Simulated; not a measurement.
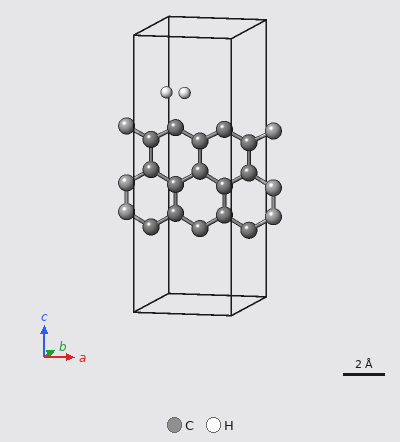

The input geometry (ball-and-stick view of the cell of the calculation, with the vacuum cut short, seen slightly off an axis; neighbours outside the cell are drawn fainter). An atom can appear more than once, as a periodic image.

# Run report: C₆H, single-point calculation

The run: single-point calculation of C₆H (slab, 14 atoms in the cell). Method and program: DFT PBE, scalar-relativistic, plane waves, PAW, PAW set soft_1, no spin polarisation.

The structure derives from a Materials Project entry. Figures and captions count atoms from 1; the log counts them from 0 in places.

Log
```
Engine: dft, aarch64-unknown-linux-gnu
Pseudopotentials: kind: paw
Pseudopotential: C, paw, valence charge 4, recommended cutoff 420 eV (normal), [file]
Pseudopotential: H, paw, valence charge 1, recommended cutoff 420 eV (normal), [file]
Functional definition: PBE
  parameter kappa = 0.804
  parameter beta = 0.06672455060314922
  exchange = pbe_x(kappa = kappa, mu = beta*pi^2/3)
  correlation = pbe_c(beta = beta)
Crystal: 14 atoms, lattice volume = 964.416 Å³
Basis set: ecut = 420 eV, 18909 PW (Γ), exchange–correlation on 72×120×320 points (8 copies of the dense FFT grid, shifted against one another)
Bands: 39, of which v1, the nominal top of the filled ones, is band 25 counted from 1 (24 counted from 0)
Symmetry: 4 space group operations
Space group: Pmm2 (ITA 25), of the structure as read, at distance tolerance 9.9e-5 Å
k-points: 8 of 18
Non-local potential: C, projectors of the file, l = 0: 2, l = 1: 2, l = 2: 1
Non-local potential: H, projectors of the file, l = 0: 2, l = 1: 1
PAW form: soft (Blöchl's): semilocal exchange-correlation on the pseudo side does not see the compensation charge
PAW one-centre angular grid: C, 110 points (default); XC on 64 Gauss nodes
PAW one-centre angular grid: H, 110 points (default); XC on 64 Gauss nodes
Initial wavefunctions: pseudopotential atomic-orbital guess
Functional: x = pbe(κ = 0.804, μ = 0.2195149727645171), c = pbe(β = 0.06672455060314922)
SCF iter   1: F=—  HF=-3037.324417 eV  |F-HF|=—  |Δ(HF+E_count)|=         —  Δρ=4.47e-2  dr2=2.45e1  ethr=3.10e-3  p=0.000 e·Å  D=4.09e-7 V/Å  ΔV_dip=-0.00 eV  dr2_dipole=2.03e0  V_vac-E_F(+/−)=8.59/8.59 eV  ⟨swp⟩=8.1  Hψ=1770  notcnv=0  defer=33
efield: sawtooth ramp at fractional position 0.7998 (placed from the atoms, in the widest stretch of the axis that holds none; the zero of the levels goes with the place), width 0.0400; the density the first Hamiltonian is built on has a dipole p = 0.000 e·Å; the dipole correction subtracts the counter field D = 4.09e-7 V/Å, which shifts the + side's vacuum level by -0.00 eV against the − side's; the planar-averaged density in the ramp window peaks in size at 7.0e-7 e/Å³
preconditioner: auto → LDOS  [metal: Δε(μ)=0.020 eV  Ē_g=13.147 eV  σ=0.100 eV  W_gap=0.11  n_scr=78 (ndim 8)  ℏωp=8.1 eV  f_vac=0.770  D(μ)=10.72/eV (n_scr^D=38)  β→1.0]
SCF iter   2: F=—  HF=-3030.232071 eV  |F-HF|=—  |Δ(HF+E_count)|=    7.09e0  Δρ=1.61e-2  dr2=5.57e0  ethr=3.10e-3  p=0.445 e·Å  D=8.35e-2 V/Å  ΔV_dip=-1.92 eV  dr2_dipole=3.49e-1  V_vac-E_F(+/−)=5.46/7.38 eV  ⟨swp⟩=3.8  Hψ=802  notcnv=0  defer=62
SCF iter   3: F=—  HF=-3030.090751 eV  |F-HF|=—  |Δ(HF+E_count)|=   1.41e-1  Δρ=9.64e-3  dr2=2.78e0  ethr=3.10e-3  p=0.398 e·Å  D=7.46e-2 V/Å  ΔV_dip=-1.71 eV  dr2_dipole=4.52e-1  V_vac-E_F(+/−)=5.45/7.16 eV  ⟨swp⟩=3.0  Hψ=610  notcnv=0  defer=58
SCF iter   4: F=—  HF=-3029.946749 eV  |F-HF|=—  |Δ(HF+E_count)|=   1.44e-1  Δρ=5.43e-3  dr2=5.28e-1  ethr=3.10e-3  p=0.425 e·Å  D=7.97e-2 V/Å  ΔV_dip=-1.83 eV  dr2_dipole=2.23e-2  V_vac-E_F(+/−)=5.06/6.89 eV  ⟨swp⟩=2.4  Hψ=294  notcnv=0  defer=58
SCF iter   5: F=—  HF=-3029.869553 eV  |F-HF|=—  |Δ(HF+E_count)|=   7.72e-2  Δρ=5.24e-3  dr2=8.14e-1  ethr=1.06e-3  p=0.439 e·Å  D=8.23e-2 V/Å  ΔV_dip=-1.89 eV  dr2_dipole=1.14e-1  V_vac-E_F(+/−)=4.69/6.58 eV  ⟨swp⟩=4.0  Hψ=522  notcnv=0  defer=58
SCF iter   6: F=—  HF=-3029.853715 eV  |F-HF|=—  |Δ(HF+E_count)|=   1.58e-2  Δρ=4.64e-3  dr2=5.72e-1  ethr=1.06e-3  p=0.428 e·Å  D=8.02e-2 V/Å  ΔV_dip=-1.84 eV  dr2_dipole=8.09e-2  V_vac-E_F(+/−)=4.61/6.46 eV  ⟨swp⟩=4.1  Hψ=383  notcnv=0  defer=49
SCF iter   7: F=—  HF=-3029.827106 eV  |F-HF|=—  |Δ(HF+E_count)|=   2.66e-2  Δρ=1.94e-3  dr2=4.79e-2  ethr=1.06e-3  p=0.417 e·Å  D=7.82e-2 V/Å  ΔV_dip=-1.79 eV  dr2_dipole=1.07e-4  V_vac-E_F(+/−)=4.50/6.30 eV  ⟨swp⟩=1.8  Hψ=311  notcnv=0  defer=49
SCF iter   8: F=—  HF=-3029.824175 eV  |F-HF|=—  |Δ(HF+E_count)|=   2.93e-3  Δρ=1.80e-3  dr2=8.82e-2  ethr=9.57e-5  p=0.411 e·Å  D=7.71e-2 V/Å  ΔV_dip=-1.77 eV  dr2_dipole=1.63e-2  V_vac-E_F(+/−)=4.50/6.27 eV  ⟨swp⟩=2.5  Hψ=479  notcnv=0  defer=49
SCF iter   9: F=—  HF=-3029.822106 eV  |F-HF|=—  |Δ(HF+E_count)|=   2.07e-3  Δρ=1.15e-3  dr2=4.02e-2  ethr=9.57e-5  p=0.404 e·Å  D=7.58e-2 V/Å  ΔV_dip=-1.74 eV  dr2_dipole=7.60e-3  V_vac-E_F(+/−)=4.52/6.26 eV  ⟨swp⟩=2.0  Hψ=317  notcnv=0  defer=49
SCF iter  10: F=—  HF=-3029.821370 eV  |F-HF|=—  |Δ(HF+E_count)|=   7.36e-4  Δρ=4.79e-4  dr2=6.03e-3  ethr=8.03e-5  p=0.400 e·Å  D=7.51e-2 V/Å  ΔV_dip=-1.72 eV  dr2_dipole=1.01e-3  V_vac-E_F(+/−)=4.54/6.26 eV  ⟨swp⟩=1.5  Hψ=267  notcnv=0  defer=49
SCF iter  11: F=—  HF=-3029.821249 eV  |F-HF|=—  |Δ(HF+E_count)|=   1.22e-4  Δρ=1.91e-4  dr2=5.27e-4  ethr=1.21e-5  p=0.400 e·Å  D=7.50e-2 V/Å  ΔV_dip=-1.72 eV  dr2_dipole=2.37e-6  V_vac-E_F(+/−)=4.55/6.27 eV  ⟨swp⟩=1.0  Hψ=275  notcnv=0  defer=49
SCF iter  12: F=—  HF=-3029.821244 eV  |F-HF|=—  |Δ(HF+E_count)|=   4.80e-6  Δρ=1.16e-4  dr2=2.45e-4  ethr=1.05e-6  p=0.400 e·Å  D=7.51e-2 V/Å  ΔV_dip=-1.72 eV  dr2_dipole=1.13e-5  V_vac-E_F(+/−)=4.55/6.27 eV  ⟨swp⟩=2.4  Hψ=395  notcnv=0  defer=49
SCF iter  13: F=—  HF=-3029.821273 eV  |F-HF|=—  |Δ(HF+E_count)|=   2.88e-5  Δρ=5.22e-5  dr2=4.48e-5  ethr=4.89e-7  p=0.400 e·Å  D=7.51e-2 V/Å  ΔV_dip=-1.72 eV  dr2_dipole=8.96e-8  V_vac-E_F(+/−)=4.55/6.28 eV  ⟨swp⟩=1.6  Hψ=366  notcnv=0  defer=49
SCF iter  14: F=—  HF=-3029.821395 eV  |F-HF|=—  |Δ(HF+E_count)|=   1.23e-4  Δρ=2.86e-5  dr2=1.37e-5  ethr=8.96e-8  p=0.400 e·Å  D=7.51e-2 V/Å  ΔV_dip=-1.72 eV  dr2_dipole=7.67e-9  V_vac-E_F(+/−)=4.55/6.27 eV  ⟨swp⟩=2.4  Hψ=483  notcnv=0  defer=49
SCF iter  15: F=—  HF=-3029.821397 eV  |F-HF|=—  |Δ(HF+E_count)|=   1.62e-6  Δρ=1.18e-5  dr2=1.55e-6  ethr=2.74e-8  p=0.399 e·Å  D=7.49e-2 V/Å  ΔV_dip=-1.72 eV  dr2_dipole=3.13e-8  V_vac-E_F(+/−)=4.55/6.27 eV  ⟨swp⟩=2.9  Hψ=403  notcnv=0  defer=49
SCF iter  16: F=—  HF=-3029.821398 eV  |F-HF|=—  |Δ(HF+E_count)|=   1.25e-6  Δρ=7.24e-6  dr2=1.27e-6  ethr=3.09e-9  p=0.399 e·Å  D=7.49e-2 V/Å  ΔV_dip=-1.72 eV  dr2_dipole=1.24e-7  V_vac-E_F(+/−)=4.55/6.27 eV  ⟨swp⟩=3.0  Hψ=490  notcnv=0  defer=49
SCF iter  17: F=—  HF=-3029.821399 eV  |F-HF|=—  |Δ(HF+E_count)|=   4.75e-7  Δρ=2.50e-6  dr2=1.00e-7  ethr=2.00e-10  p=0.399 e·Å  D=7.49e-2 V/Å  ΔV_dip=-1.72 eV  dr2_dipole=4.30e-10  V_vac-E_F(+/−)=4.55/6.27 eV  ⟨swp⟩=33.1  Hψ=3724  notcnv=0
SCF iter  18: F=-3029.821399 eV  HF=-3029.821399 eV  |F-HF|=6.13e-8  |Δ(HF+E_count)|=   1.81e-7  Δρ=1.04e-6  dr2=1.83e-8  ethr=2.00e-10  p=0.399 e·Å  D=7.49e-2 V/Å  ΔV_dip=-1.72 eV  dr2_dipole=2.69e-10  V_vac-E_F(+/−)=4.55/6.27 eV  ⟨swp⟩=13.4  Hψ=2136  notcnv=0
SCF 1 converged in 18 iterations: F = -3029.821399 eV  dr2 = 1.83e-8
  greatest PAW one-centre occupation: 0.696 electrons in one spin orbital (limit 2), on the C atom at site 10 (counted from 0), in its partial waves of l = 0
```

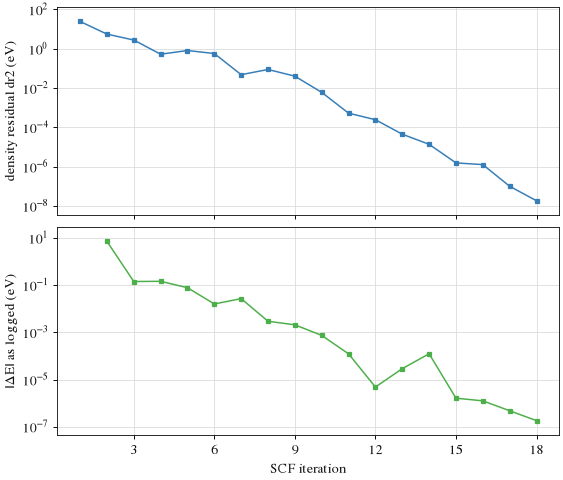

Convergence of the self-consistent field: density residual dr2 and size of the energy change against the SCF iteration. The residual falls almost steadily, with no more than small rises.

```
WARN: The output density's exchange-correlation potential varies sharply where the density is thin. Do not read a vacuum level from v_tot or v_xc, or from such a field of the output density. On a cell that repeats whose density bears no net charge and no dipole along the vacuum's axis use v_es (v_loc + v_h of the components); under efield.dipole_correction with no amplitude use v_es + v_field, which holds any external_charges[].barrier, or the levels of the report's work_function block, which leave it out; under a non-zero efield.amplitude the vacuum is tilted and has no level; on a cell that repeats and bears such a dipole with no correction it is tilted too, and efield.dipole_correction with no amplitude gives each side of its ramp a level where efield: is served; in a cell that repeats whose density bears a net charge (total_charge, or a fill off its count) it is curved and has none; of a slab under crystal.periodic whose density bears no net charge use v_es, which has a level on each side, short of where the two are joined; of another it falls or rises all the way out and has none; of a slab beside external_charges read slab_vacuum_level instead, which it has where they leave it neutral. The grid or the basis barely resolves most such structure, and the values can differ between equally converged runs; as a rule a tighter scf.convergence.dr2_threshold does not remove it. Where the density itself ripples (under the LDA too) a higher basis.ecutwfc lessens it. The files hold the spikes' plane waves up to the density's cutoff. Files: v_tot_of_output_density and the like, and their columns of v_z.tsv (output.write_potential); v_xc_of_output_density and the like, and their columns of v_comp_z.tsv (output.write_potential_components). Measured: with its Gaussian average of σ = 0.25 Å subtracted twice, the exchange-correlation potential is over 0.1 eV at 1840 of the grid points where the equally averaged density (valence and model cores) is under 1e-3 e/Å³, and 0.951 eV at the most among them, at an averaged density of 1.1e-5 e/Å³. The input density's (outcome.potential() and, of a run that writes arrays, v_tot and v_xc) is over 0.1 eV, so measured, at 1824 points of its own thin density, 1.02 eV at the most. See output.write_potential in the manual, Limitations
SCF converged after 18 iterations
Free energy (F): -3029.821399 eV
Harris-Foulkes:  -3029.821399 eV  (|F-HF|=6.13e-8)
Internal energy: -3029.738519 eV  (E = F + TS)
E sigma→0 (E₀):  -3029.779959 eV
Entropy (-TS):   -0.082880 eV (-5.920 meV/atom)
Fermi energy:    -3.900975 eV
Dipole field:    D = 0.074919 V/Å  (p = 0.399293 e·Å, saw-weighted, corrected)
Work function:   Φ+ = 4.5536 eV   Φ− = 6.2724 eV
Levels:          The Fermi level and band energies are counted from a zero that moves with the ramp; work functions are not
--- Per-component energies (eV) ---
  E_band       = -602.833032
  E_kinetic    = 1061.376772
  E_local      = -16327.374343  (includes V_loc(G=0)·N_el)
  E_nonlocal   = 287.281209
  E_hartree    = 7584.508012
  E_xc         = -570.962578
  E_vxc        = -702.846567  (∫ρ·V_xc dr)
  E_paw        = -1200.090294  (= ΣΔE_a)
  E_vpaw       = -92.866006  (= ΣTr[D̂ρ^β])
  E_aug_tail   = -0.001504  (compensation charges beyond the density's cutoff)
  E_efield     = 0.014957  (sawtooth field / dipole correction)
  E_vefield    = 2.572533  (∫n·V_field dr)
  E_ewald      = 6135.509249
  E_smearing   = -0.082880  (= −TS)
  E_closure    = -0.000000  (closes the sum)
  Σ components = -3029.821399   (vs F -3029.821399, Δ=0.00e0)
--- Forces (eV/Å), atoms counted from 1 ---
  atom   1  C     -0.24470017     0.00000000     1.59661903
  atom   2  C      0.24470017     0.00000000     1.59661903
  atom   3  C      0.00000000     0.00000000    -3.18032452
  atom   4  C      0.00000000     0.00000000    -2.72993469
  atom   5  C      0.00000000     0.00000000     1.05419934
  atom   6  C      0.00000000     0.00000000     1.41178832
  atom   7  C      0.37155645     0.00000000     0.38650878
  atom   8  C     -0.37155645     0.00000000     0.38650878
  atom   9  C     -0.45355675     0.00000000    -0.26258424
  atom  10  C      0.45355675     0.00000000    -0.26258424
  atom  11  C      0.00000000     0.00000000    -1.71096443
  atom  12  C      0.00000000     0.00000000     1.96827778
  atom  13  H      1.91938585     0.00000000    -0.12707318
  atom  14  H     -1.91938585     0.00000000    -0.12707318
  max |Σ_I F_I| component: 1.74e-5 eV/Å
--- Band table (eV; the first three rows and the last of 8) ---
  k-point 0: bands = ["-22.7376", "-21.1097", "-18.7560", "-18.5909", "-18.4967", "-17.0150", "-16.7023", "-14.8984", "-14.8979", "-14.4384", "-11.7417", "-11.1753", "-11.0192", "-10.7406", "-10.0775", "-9.6069", "-9.0977", "-8.8679", "-7.2179", "-7.0205", "-6.1776", "-6.0681", "-4.6884", "-4.1679", "-4.0092", "-3.8541", "-2.9474", "-2.9150", "-1.7839", "-1.1204", "-0.2686", "-0.0362", "0.4803", "0.4843", "1.1659", "1.3178", "1.6951", "2.1424", "2.4983"]
  k-point 1: bands = ["-22.7376", "-21.1097", "-18.7560", "-18.5909", "-18.4967", "-17.0150", "-16.7022", "-14.8984", "-14.8979", "-14.4384", "-11.7416", "-11.1753", "-11.0192", "-10.7408", "-10.0776", "-9.6069", "-9.0980", "-8.8680", "-7.2180", "-7.0206", "-6.1776", "-6.0680", "-4.6880", "-4.1678", "-4.0087", "-3.8543", "-2.9476", "-2.9142", "-1.7840", "-1.1207", "-0.3045", "0.2418", "0.4852", "0.7186", "0.8809", "1.4510", "1.5327", "1.9320", "2.0779"]
  k-point 2: bands = ["-22.6170", "-20.9957", "-19.7673", "-18.6420", "-18.2809", "-16.9106", "-16.0251", "-15.5032", "-14.3925", "-13.5478", "-12.0599", "-11.4574", "-10.6148", "-10.5933", "-10.4402", "-9.6603", "-9.3155", "-8.9538", "-7.7088", "-7.2815", "-6.8704", "-5.9638", "-4.6749", "-4.0727", "-3.9456", "-3.8310", "-3.1055", "-3.0227", "-1.4590", "-0.3071", "0.0790", "0.1398", "0.3382", "0.7888", "1.3433", "1.4409", "1.8924", "2.3074", "2.6602"]
  k-point 7: bands = ["-21.7223", "-21.5883", "-20.1827", "-19.9267", "-17.8423", "-17.6515", "-14.2789", "-14.0203", "-13.0888", "-12.9927", "-12.3167", "-12.1721", "-11.2720", "-10.6517", "-10.5002", "-9.8424", "-9.4963", "-9.4403", "-9.3733", "-7.9414", "-7.6738", "-5.7803", "-5.6066", "-4.2240", "-3.9137", "-3.8932", "-3.5830", "-1.2683", "-1.0019", "0.1349", "1.2011", "1.5268", "1.7434", "1.9236", "2.1923", "2.3528", "2.3789", "2.7060", "2.9226"]
```

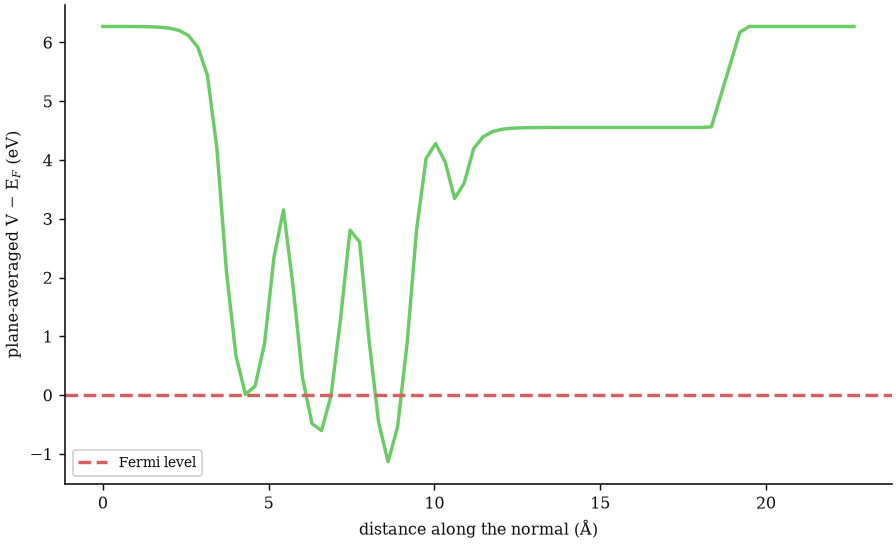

Plane average of the electrostatic potential energy of an electron across the cell, from the Fermi level. The vacuum level lies 4.55 eV above the Fermi level on the upper side and 6.27 eV on the lower.

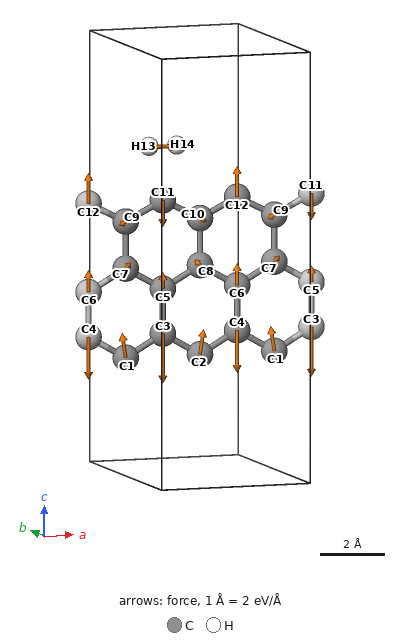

Forces on the atoms as orange arrows (ball-and-stick view of the cell of the calculation, with the vacuum cut short, seen slightly off an axis; neighbours outside the cell are drawn fainter; atoms are numbered from 1 in the order of the input). The largest act on C3 (3.18 eV/Å); C4 (2.73 eV/Å); C12 (1.97 eV/Å); H13, H14 (1.92 eV/Å), among others. The geometry is not a stationary point of this energy.

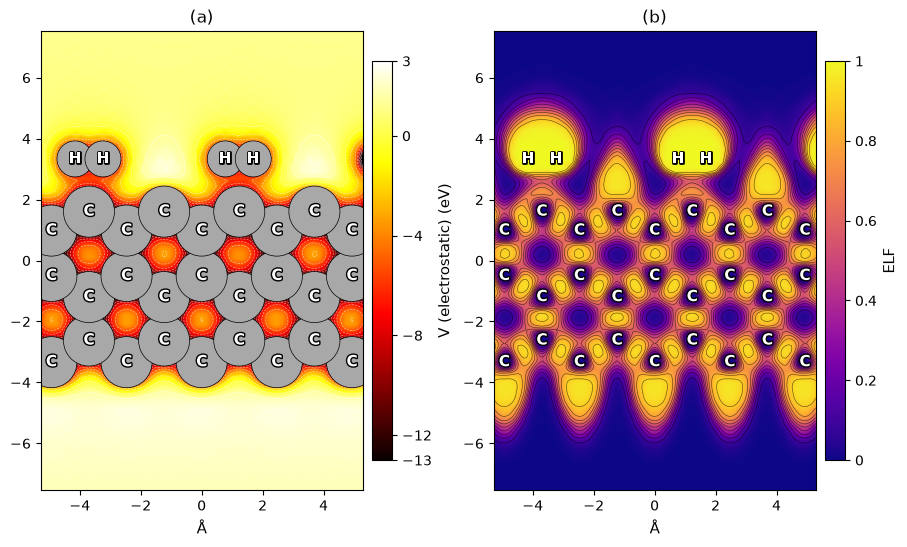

(a) electrostatic potential energy of an electron; (b) electron localisation function on the (010) plane of the calculation cell, a cut from vacuum to vacuum. Grey discs, where drawn, cover atomic cores. The fields are those of the smooth PAW valence density.

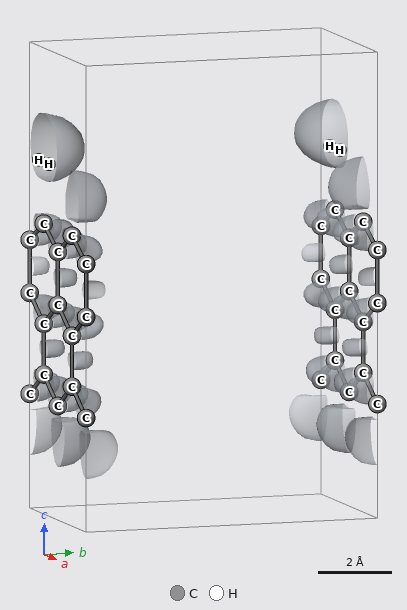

Isosurface of the electron localisation function at 0.8 (grey), seen slightly off an axis. Only the valence region is drawn (cores and ρ < 0.01 e/Å³ removed). Sticks mark near contacts.

The run was set up as follows.

The input
```yaml
crystal:
  lattice:
    - [4.9326910638, 0.0, 0.0]
    - [0.0, 8.5222964205, 0.0]
    - [0.0, 0.0, 22.9416055954]
  atoms:
    - { symbol: C, position: [0.0, 0.0, 0.174355713] }
    - { symbol: C, position: [0.5, 0.0, 0.174355713] }
    - { symbol: C, position: [0.25, 0.0, 0.2053898368] }
    - { symbol: C, position: [0.75, 0.0, 0.2053898368] }
    - { symbol: C, position: [0.25, 0.0, 0.2674580844] }
    - { symbol: C, position: [0.75, 0.0, 0.2674580844] }
    - { symbol: C, position: [0.0, 0.0, 0.2977124344] }
    - { symbol: C, position: [0.5, 0.0, 0.2977124344] }
    - { symbol: C, position: [0.0, 0.0, 0.3626190265] }
    - { symbol: C, position: [0.5, 0.0, 0.3626190265] }
    - { symbol: C, position: [0.25, 0.0, 0.3897550046] }
    - { symbol: C, position: [0.75, 0.0, 0.3897550046] }
    - { symbol: H, position: [0.1568459804, 0.0, 0.4651638505] }
    - { symbol: H, position: [0.3431540196, 0.0, 0.4651638505] }
basis:
  ecutwfc: 420
kpoints:
  mp_grid: { grid: [6, 3, 1] }
hamiltonian:
  xc: pbe
  pseudopotentials: { kind: paw, paw: { folder: soft_1 } }
scf:
  occupations: { method: gaussian, width: 0.1 }
output:
  forces: true
  eigenvalues: true
  write_density: true
  write_potential: true
  elf: true
  volumetric_format: npy
efield:
  axis: 3
  dipole_correction: true
  ramp_width: 0.04
```

Run as:
```bash
dft run input.yaml --threads 1 --pin off --max-ram 3072MiB --backend cpu --events-out ev --progress --plain --runs-dir out
```

Summary

- outcome: converged
- electrons treated: 50
- free energy: −3029.8214 eV
- vacuum level above the Fermi level, top face: 4.55 eV
- vacuum level above the Fermi level, bottom face: 6.27 eV
- Fermi energy: −3.901 eV
- gap on the k-point mesh: 0.02 eV
- vacuum level above the Fermi level (upper face): 4.55 eV
- largest force (length of the vector): 3.180 eV/Å
- hardware: 1 thread of Arm Neoverse V2, 24 GiB of memory available, shared host
- wall time: 56 s
- peak memory: 0.84 GiB

Notes

Warnings of the run: the exchange-correlation potential is rough where the density is thin.
